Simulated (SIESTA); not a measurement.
# Energy of GeSi along an even scaling of the cell

System: GeSi (4 atoms in the cell).
Method: Kohn-Sham DFT of a periodic cell, PBEsol, PseudoDojo 0.4 standard, converted to PSML, no spin polarisation (SIESTA 5.4.2).

The 7 runs differ only in the geometry, by an even scaling of the cell at fixed fractional positions. The structure derives from a Materials Project entry.

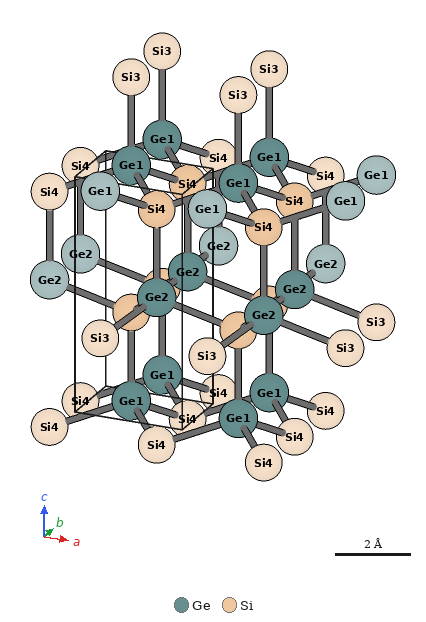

Figure 1. The structure of run 4 (ball-and-stick view of the cell of the calculation, repeated 2 × 2 × 1, seen slightly off an axis; neighbours outside the cell are drawn fainter; atoms are numbered from 1 in the order of the input). An atom can appear more than once, as a periodic image.

### Input of run 4
```
SystemName                      SiGe
SystemLabel                     SiGe
NumberOfSpecies                 2
NumberOfAtoms                   4
%block ChemicalSpeciesLabel
  1  32 Ge
  2  14 Si
%endblock ChemicalSpeciesLabel

LatticeConstant                 1.0 Ang
%block LatticeVectors
     3.9044512986     0.0000000000     0.0000000000
    -1.9522256493     3.3813540124     0.0000000000
     0.0000000000     0.0000000000     6.4507830000
%endblock LatticeVectors
AtomicCoordinatesFormat         Fractional
%block AtomicCoordinatesAndAtomicSpecies
     0.3333333333     0.6666666667     0.0003920000  1  Ge
     0.6666666667     0.3333333333     0.5003920000  1  Ge
     0.3333333333     0.6666666667     0.3746070000  2  Si
     0.6666666667     0.3333333333     0.8746070000  2  Si
%endblock AtomicCoordinatesAndAtomicSpecies

%block kgrid.MonkhorstPack
    8   0   0  0.0
    0   8   0  0.0
    0   0   4  0.0
%endblock kgrid.MonkhorstPack
XC.Functional                   GGA
XC.Authors                      PBEsol
PAO.BasisSize                   DZP
PAO.EnergyShift                 0.003 Ry
Mesh.Cutoff                     800 Ry
OccupationFunction              FD
ElectronicTemperature           0.05 eV
MaxSCFIterations                120
SCF.MustConverge                false
SCF.Mixer.Method                Pulay
SCF.Mixer.Weight                0.25
SCF.Mixer.History               8
SCF.DM.Tolerance                5.0e-05
SCF.H.Tolerance                 1.0e-03 eV
WriteForces                     true
Charge.Mulliken                 end
%block PAO.Basis
  Ge 4
  n=4 0 2
    5.960 0.000
  n=4 1 2
    8.130 0.000
  n=3 2 2
    3.189 0.000
  n=4 2 1
    8.130
%endblock PAO.Basis
```

Command:
```bash
siesta < SiGe.fdf > SiGe.out 2>&1
```

Lattice vectors (Å) and fractional positions of run 4:
```
   3.904451    0.000000    0.000000
  -1.952226    3.381354    0.000000
   0.000000    0.000000    6.450783
Ge  0.333333  0.666667  0.000392
Ge  0.666667  0.333333  0.500392
Si  0.333333  0.666667  0.374607
Si  0.666667  0.333333  0.874607
```

Run 3 differs from it as follows:
```diff
-     3.9044512986     0.0000000000     0.0000000000
-    -1.9522256493     3.3813540124     0.0000000000
-     0.0000000000     0.0000000000     6.4507830000
+     3.8782461379     0.0000000000     0.0000000000
+    -1.9391230689     3.3586596775     0.0000000000
+     0.0000000000     0.0000000000     6.4074878499
```

### Results, with one run withheld

```tsv
run	volume per atom (Å³)	free energy per atom, from the lowest run given (meV)	pressure (GPa)	gap on the mesh (eV)
1	20.014	28.23	6.55	0.35
2	20.440	13.71	4.44	0.39
3	20.866	?	?	?
4	21.291	0.12	0.84	0.44
5	21.717	0.00	−0.68	0.38
6	22.143	3.78	−2.08	0.33
7	22.569	11.00	−3.31	0.28
```

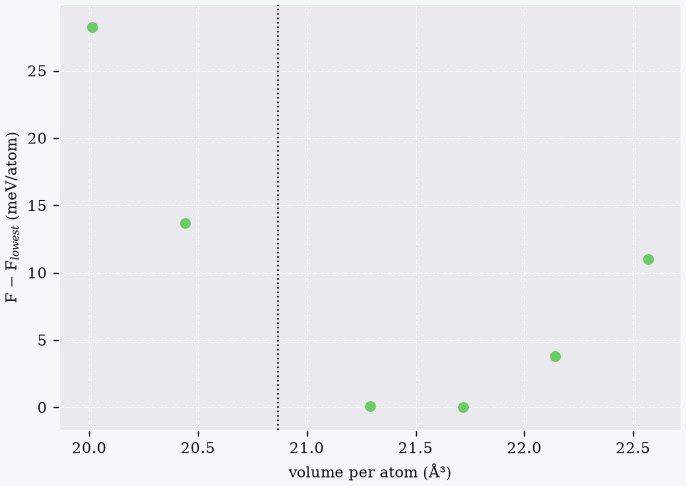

Figure 2. Free energy per atom of the runs given; the dotted line marks run 3.

Estimate the energy of run 3 from the others.

A cubic polynomial in V^(−2/3) (the Birch–Murnaghan form), fitted to the 6 runs given, misses them by at most 0.01 meV per atom. With x = V^(−2/3) − 0.13002 Å⁻², it reads F = −0.061438 + 1037.3 x + 7.0032e+05 x² + 1.0437e+06 x³ (meV per atom). At run 3 it gives 4.52 meV per atom, and the run itself gives 4.52. The slope of the fit gives a pressure −dF/dV of 2.52 GPa there, and the run prints 2.53 GPa. The fit has its minimum at 21.514 Å³ per atom, where V d²F/dV² gives 77.2 GPa. Cell shape and fractional positions are held, so this is the stiffness under even scaling; the relaxed bulk modulus wasn't computed. The gap on the mesh lies between 0.28 eV (run 7) and 0.44 eV (run 4); run 3 has 0.42 eV. These are gaps of this functional on this mesh, which can miss the band edges; they aren't the measured gap.

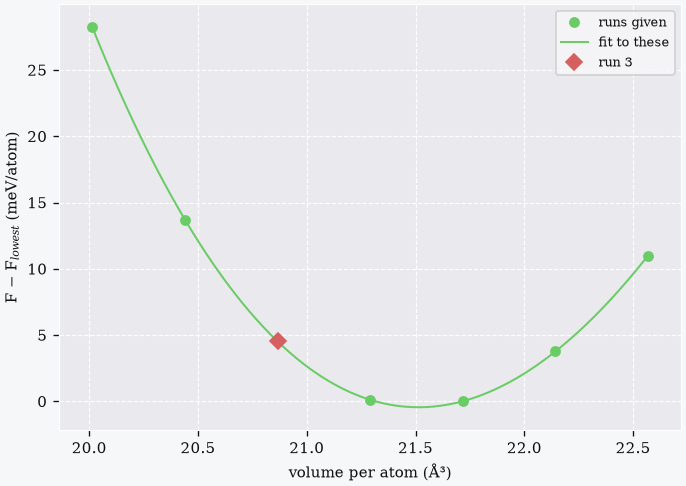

Figure 3. The fit and the withheld run.

### Some lines of the output (run 3)
```
[...]
outcell: Cell volume (Ang**3)        :     83.4621
stepf: Fermi-Dirac step function
siesta: Etot    =     -5083.640599
siesta: FreeEng =     -5083.640674
        iscf     Eharris(eV)        E_KS(eV)     FreeEng(eV)     dDmax    Ef(eV) dHmax(eV)
siesta: E_KS(eV) =            -5083.7162
siesta: E_KS - E_eggbox =     -5083.7162
siesta: Etot    =     -5083.716182
siesta: FreeEng =     -5083.716393
siesta:         Fermi =      -4.659670
siesta: Cell volume =         83.462072 Ang**3
    Orbital volume contribution        =           4.675284 eV
```

Notes: Points of doubt noted for this run: mulliken charges of long orbitals. With a small basis of atomic orbitals these values can differ much from converged plane-wave results.

Cost: 7 timed runs behind this (PBEsol single point; inputs of 4 atoms) needed 73 to 86 s of wall time each (median 80 s), on one thread of Intel Xeon 6975P-C (Granite Rapids). The hosts were shared with other jobs, which can slow a run.
